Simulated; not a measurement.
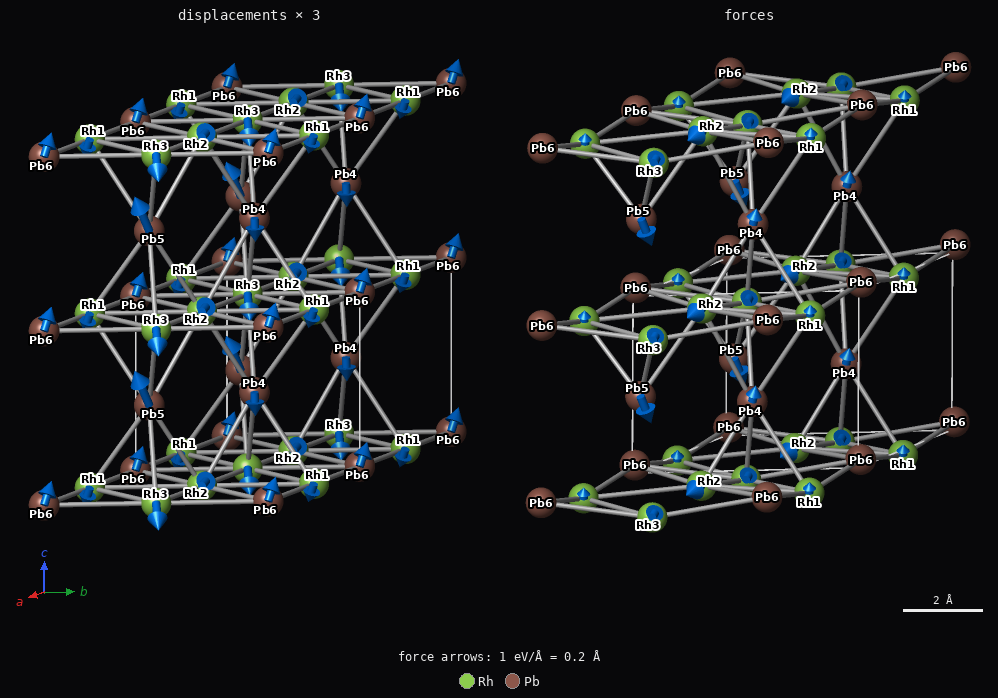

Left: crystalline RhPb (built on the RhPb-type type), with blue arrows for the displacements applied to it (without the part that the change of the cell carries along). Right: the displaced structure with the computed forces. Besides, the cell is strained by +2.7 % roughly along [1 0 −1], +0.6 % along [1 −2 3], −0.1 % along [3 3 1] (volume +3.3 %). The picture is a ball-and-stick view of the cell of the calculation, repeated 2 × 1 × 2 with one cell outlined, seen slightly off an axis.

Level of theory: DFT PBE, scalar-relativistic, plane waves, PAW. Settings: plane-wave cutoff 420 eV; k-point mesh 6 × 6 × 6; occupations gaussian; smearing width 0.05 eV; no spin polarisation.

Where do the forces point?

Atoms are displaced by up to 0.39 Å (root mean square over those that move 0.27 Å) relative to the cell: Pb5 0.39 Å roughly along [1 0 2], Rh3 0.32 Å along [2 1 −2]. No relaxation follows. The energy rises by 336 meV per atom. The pressure goes from 0.0 to 7.4 GPa. The principal stresses (compression positive) are 10.7 GPa along [2 1 2], 9.2 GPa roughly along [1 1 −1], 2.4 GPa along [−1 3 1]. The largest force is 4.2 eV/Å, on Pb5, roughly along [−1 0 −3]. The forces mostly point back along the displacements (cosine −0.90). Both are metals. Some distances before and after: Pb–Rh 2.803 → 2.481 to 3.353 Å, Rh–Rh 2.878 → 2.460 to 3.412 Å, Pb–Rh 2.878 → 2.755 to 3.026 Å. The space group (tolerance 0.01 Å) goes from P6/mmm (No. 191) to P1 (No. 1).

Wall time of the runs with 6 atoms in the input: PBE cell relaxation, 18 s; PBE single point, 19 s. They ran on 4 threads of Arm Neoverse V2. Launch command: `dft run input.yaml --threads 4 --pin off --max-ram 7168MiB --backend cpu --events-out ev --progress --plain --runs-dir out`. The times give a sense of scale, and aren't a controlled comparison. The hosts were shared, and the program was a development build.
